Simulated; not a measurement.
Si: single-point calculation

Si (P1, 8 atoms in the cell), computed with DFT LDA, scalar-relativistic, plane waves, PAW, no spin polarisation.

The structure derives from a Materials Project entry. It belongs to a series of runs on one base structure; here: all atoms moved at random (sigma 0.3 A a component), cell strained at random (sigma 0.03). Figures and captions count atoms from 1; the log counts them from 0 in places.

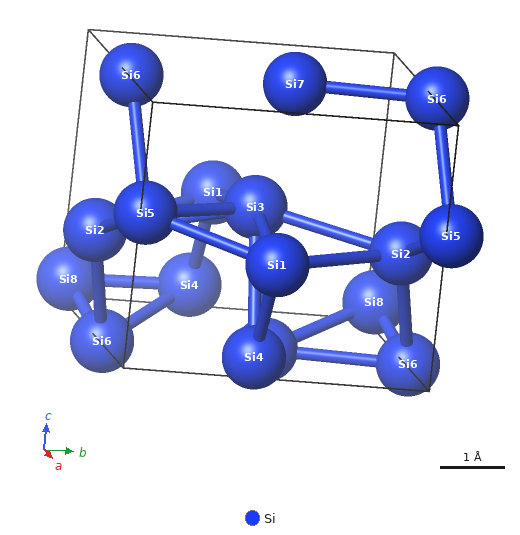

Figure 1. The structure (ball-and-stick view of the cell of the calculation, set on other vectors, seen slightly off an axis; atoms are numbered from 1 in the order of the input). An atom can appear more than once, as a periodic image.

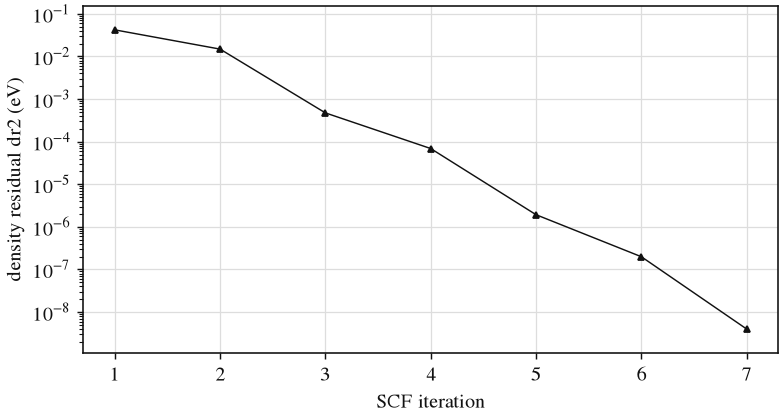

Figure 2. Convergence of the self-consistent field: density residual dr2 against the SCF iteration. The residual falls at every step.

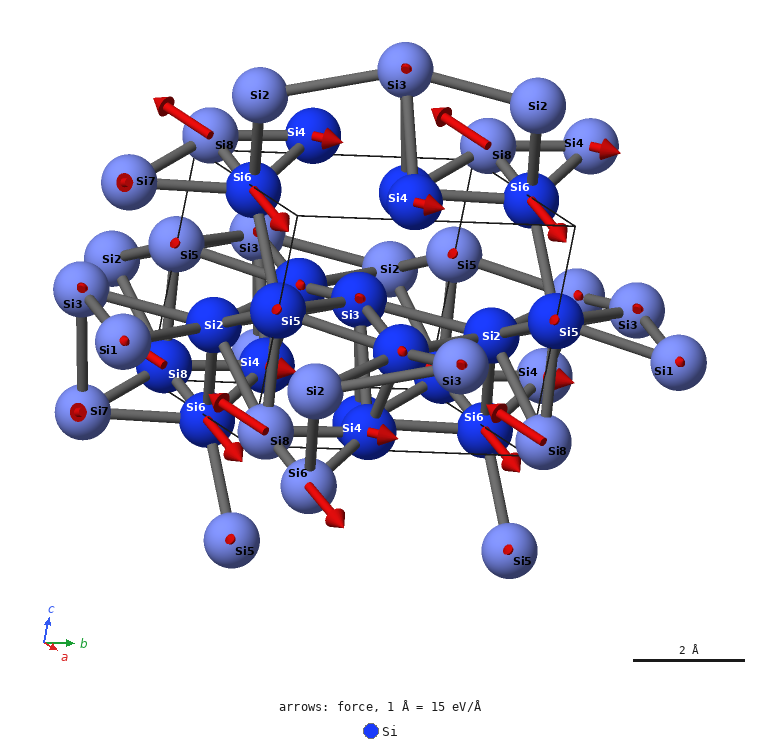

Figure 3. Forces on the atoms as red arrows (ball-and-stick view of the cell of the calculation, set on other vectors, seen slightly off an axis; neighbours outside the cell are drawn fainter; atoms are numbered from 1 in the order of the input); the smallest are left out. The largest act on Si8 (22.38 eV/Å); Si6 (20.69 eV/Å); Si4 (8.81 eV/Å). The geometry is not a stationary point of this energy.

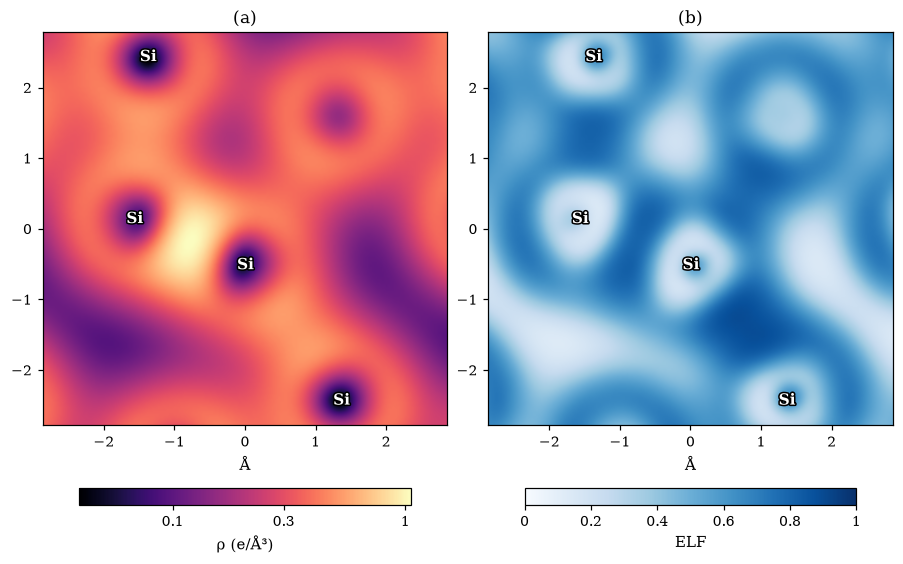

Figure 4. (a) valence charge density (pseudo); (b) electron localisation function on the (010) plane of the conventional cell. Atoms in the plane: Si. Si–Si (1.71 Å): ρ at the midpoint is about 1.1 e/Å³, a local maximum along the line; the ELF peaks at about 0.80 between the atoms, which marks localised, shared-pair bonding. Away from the nuclei the density in this plane falls to 0.09 e/Å³ at its lowest. The plotted fields are those of the smooth pseudo-waves, so they aren't physical inside the PAW spheres.

The input that produced these results follows, with the program's output.

**Input file**
```yaml
crystal:
  lattice:
    - [0.0527799316, 0.1174907782, -5.0296359808]
    - [-3.4262170526, -3.3763284985, -2.4080955553]
    - [-3.1232863644, 3.1908885884, -2.5553775155]
  atoms:
    - { symbol: Si, position: [0.4860733067, 0.4358305733, 0.5444890759] }
    - { symbol: Si, position: [0.5142485767, 0.3927786855, 0.0345034585] }
    - { symbol: Si, position: [-0.020341852, 0.5089413654, 0.5090781591] }
    - { symbol: Si, position: [0.3753086078, 0.0626496866, 0.5671554179] }
    - { symbol: Si, position: [-0.0583291127, 0.5611678001, -0.039385798] }
    - { symbol: Si, position: [0.4976087587, -0.0445803838, -0.0513226348] }
    - { symbol: Si, position: [0.1059118518, -0.006203606, 0.4376443077] }
    - { symbol: Si, position: [0.0995198629, 0.0894158789, -0.0021619863] }
basis:
  ecutwfc: 420
kpoints:
  mp_grid: { grid: [14, 14, 14] }
hamiltonian:
  xc: lda
scf:
  occupations: { method: gaussian, width: 0.15 }
output:
  forces: true
  stress: true
  eigenvalues: true
  write_density: true
  write_potential: true
  elf: true
  volumetric_format: npy
```

Launched with:
```bash
dft run input.yaml --threads 2 --pin off --max-ram 5120MiB --backend cpu --events-out ev --progress --plain --runs-dir out
```

**The program's output**
```
Engine: dft, aarch64-unknown-linux-gnu
Pseudopotentials: kind: paw
Pseudopotential: Si, paw, valence charge 4, recommended cutoff 420 eV (normal), Si.paw
Functional definition: SPW92
  exchange = slater_x
  correlation = pw_c
Crystal: 8 atoms, lattice volume = 108.742 Å³
Basis set: ecut = 420 eV, 2127 PW (Γ)
Bands: 24, of which v1, the nominal top of the filled ones, is band 16 counted from 1 (15 counted from 0)
Symmetry: 1 space group operations
Space group: P1 (ITA 1), of the structure as read, at distance tolerance 4.8e-5 Å
k-points: 1376 of 2744 (time reversal used)
Non-local potential: Si, projectors of the file, l = 0: 2, l = 1: 2, l = 2: 2
PAW form: soft (Blöchl's): semilocal exchange-correlation on the pseudo side does not see the compensation charge
PAW frozen core: Si, regenerated for the run's functional, and the local potential with it (the file was generated under x = pbe(κ = 0.804, μ = 0.2195149727645171), c = pbe(β = 0.06672455060314922))
PAW one-centre angular grid: Si, 110 points (default); XC on 64 Gauss nodes
Initial density: superposition of atomic densities (neutral atoms: chi_scale 0, normalization atom), corrected by the library's trained network
Initial wavefunctions: pseudopotential atomic-orbital guess
Functional: x = slater, c = lda
SCF iter   1: F=—  HF=-4857.406893 eV  |F-HF|=—  |Δ(HF+E_count)|=         —  Δρ=6.33e-3  dr2=4.22e-2  ethr=1.77e-3  ⟨swp⟩=7.4  Hψ=206371  notcnv=0
preconditioner: auto → Kerker (q_TF=auto, 2.225 Å⁻¹)  [metal: Δε(μ)=0.002 eV  Ē_g=8.547 eV  σ=0.150 eV  W_gap=0.01  n_scr=16 (ndim 8)  ℏωp=20.1 eV  f_vac=0.000  D(μ)=3.18/eV (n_scr^D=16)]
SCF iter   2: F=—  HF=-4857.398792 eV  |F-HF|=—  |Δ(HF+E_count)|=   8.10e-3  Δρ=3.64e-3  dr2=1.49e-2  ethr=1.32e-4  ⟨swp⟩=1.0  Hψ=44032  notcnv=0
SCF iter   3: F=—  HF=-4857.394141 eV  |F-HF|=—  |Δ(HF+E_count)|=   4.65e-3  Δρ=5.27e-4  dr2=4.74e-4  ethr=4.64e-5  ⟨swp⟩=3.0  Hψ=53898  notcnv=0
SCF iter   4: F=—  HF=-4857.394032 eV  |F-HF|=—  |Δ(HF+E_count)|=   1.10e-4  Δρ=2.22e-4  dr2=6.90e-5  ethr=1.48e-6  ⟨swp⟩=2.0  Hψ=43629  notcnv=0
SCF iter   5: F=—  HF=-4857.394015 eV  |F-HF|=—  |Δ(HF+E_count)|=   1.71e-5  Δρ=3.48e-5  dr2=1.93e-6  ethr=2.16e-7  ⟨swp⟩=2.8  Hψ=53290  notcnv=0
SCF iter   6: F=—  HF=-4857.394014 eV  |F-HF|=—  |Δ(HF+E_count)|=   2.97e-7  Δρ=9.27e-6  dr2=1.99e-7  ethr=6.03e-9  ⟨swp⟩=2.3  Hψ=49224  notcnv=0
SCF iter   7: F=-4857.394014 eV  HF=-4857.394014 eV  |F-HF|=2.46e-9  |Δ(HF+E_count)|=   4.39e-8  Δρ=1.38e-6  dr2=3.99e-9  ethr=3.13e-10  ⟨swp⟩=13.6  Hψ=240385  notcnv=0
SCF 1 converged in 7 iterations: F = -4857.394014 eV  dr2 = 3.99e-9
  greatest PAW one-centre occupation: 0.738 electrons in one spin orbital (limit 2), on the Si atom at site 7 (counted from 0), in its partial waves of l = 0
SCF converged after 7 iterations
Free energy (F): -4857.394014 eV
Harris-Foulkes:  -4857.394014 eV  (|F-HF|=2.46e-9)
Internal energy: -4857.358057 eV  (E = F + TS)
E sigma→0 (E₀):  -4857.376036 eV
Entropy (-TS):   -0.035957 eV (-4.495 meV/atom)
Fermi energy:    11.057107 eV
--- Per-component energies (eV) ---
  E_band       = 156.037080
  E_kinetic    = 367.181250
  E_local      = -97.946459  (includes V_loc(G=0)·N_el)
  E_nonlocal   = 229.671327
  E_hartree    = 41.541887
  E_xc         = -459.356981
  E_vxc        = -402.989004  (∫ρ·V_xc dr)
  E_paw        = -3889.558915  (= ΣΔE_a)
  E_vpaw       = -22.963423  (= ΣTr[D̂ρ^β])
  E_aug_tail   = 0.000050  (compensation charges beyond the density's cutoff)
  E_ewald      = -1049.564861
  E_core_change = 0.674646  (= ΣΔE_core)
  E_smearing   = -0.035957  (= −TS)
  E_closure    = 0.000000  (closes the sum)
  Σ components = -4857.394014   (vs F -4857.394014, Δ=0.00e0)
--- Forces (eV/Å), atoms counted from 1 ---
  atom   1  Si    -0.22190284    -1.35258678    -1.72369492
  atom   2  Si    -0.04858919    -0.09808508     0.17785141
  atom   3  Si     0.38825470    -1.76116658     1.56575914
  atom   4  Si     5.61752594    -3.74079317    -5.66975083
  atom   5  Si    -2.13926387     0.21470659    -0.73412997
  atom   6  Si     7.44994495     3.70644422   -18.94397226
  atom   7  Si     0.32098664     1.67988039     6.10175630
  atom   8  Si   -11.36696103     1.35158564    19.22617277
  max |Σ_I F_I| component: 1.48e-5 eV/Å
--- Stress (GPa, compression-positive) ---
       32.621755     -10.992555     -11.658813
      -10.992555      27.294894     -10.221238
      -11.658813     -10.221238      64.636384
  P = ⅓ Tr σ = 41.5177 GPa (415.177 kbar)
--- Band table (eV; the first three rows and the last of 1376) ---
  k-point 0: bands = ["-4.6334", "-0.0651", "1.6777", "1.8364", "2.8176", "3.7514", "4.3208", "4.7404", "4.9899", "5.2400", "5.5387", "6.3938", "6.7808", "8.8750", "9.0654", "9.3443", "10.7936", "14.2099", "14.5017", "15.1895", "15.5330", "15.9437", "16.2451", "16.4892"]
  k-point 1: bands = ["-4.6008", "-0.0913", "1.1740", "2.2234", "2.9569", "3.6362", "4.0324", "4.8815", "5.0431", "5.3282", "5.6977", "6.4061", "7.0479", "8.3554", "8.7479", "9.9348", "11.1934", "14.0661", "14.4287", "15.0242", "15.3115", "15.7294", "16.1937", "16.4487"]
  k-point 2: bands = ["-4.5037", "-0.2437", "0.7201", "2.4161", "3.0824", "3.6267", "3.7604", "4.6094", "5.1737", "5.7248", "6.1044", "6.7775", "7.2603", "8.0292", "8.1667", "10.7591", "11.9410", "13.6108", "14.2493", "14.4485", "14.9756", "15.3645", "15.8931", "15.9726"]
  k-point 1375: bands = ["-3.3661", "-1.7131", "0.0164", "0.7274", "2.3539", "2.4461", "4.3860", "5.1741", "6.4543", "7.0939", "8.2429", "8.5266", "9.0350", "9.6187", "10.1490", "11.0179", "11.3794", "11.8727", "12.5052", "12.9227", "13.1335", "13.9267", "14.6732", "15.1012"]
```

**Key numbers**

- outcome: converged
- space group (tolerance 0.01 Å): P1 (1)
- electrons treated: 32
- free energy: −4857.3940 eV
- Fermi energy: 11.057 eV
- gap on the k-point mesh: none (metallic)
- pressure: 41.52 GPa
- largest force (length of the vector): 22.376 eV/Å
- hardware: 2 threads of Arm Neoverse V2, 24 GiB of memory available, shared host
- wall time: 3.5 min (CPU time 7 min)
- peak memory: 2.8 GiB
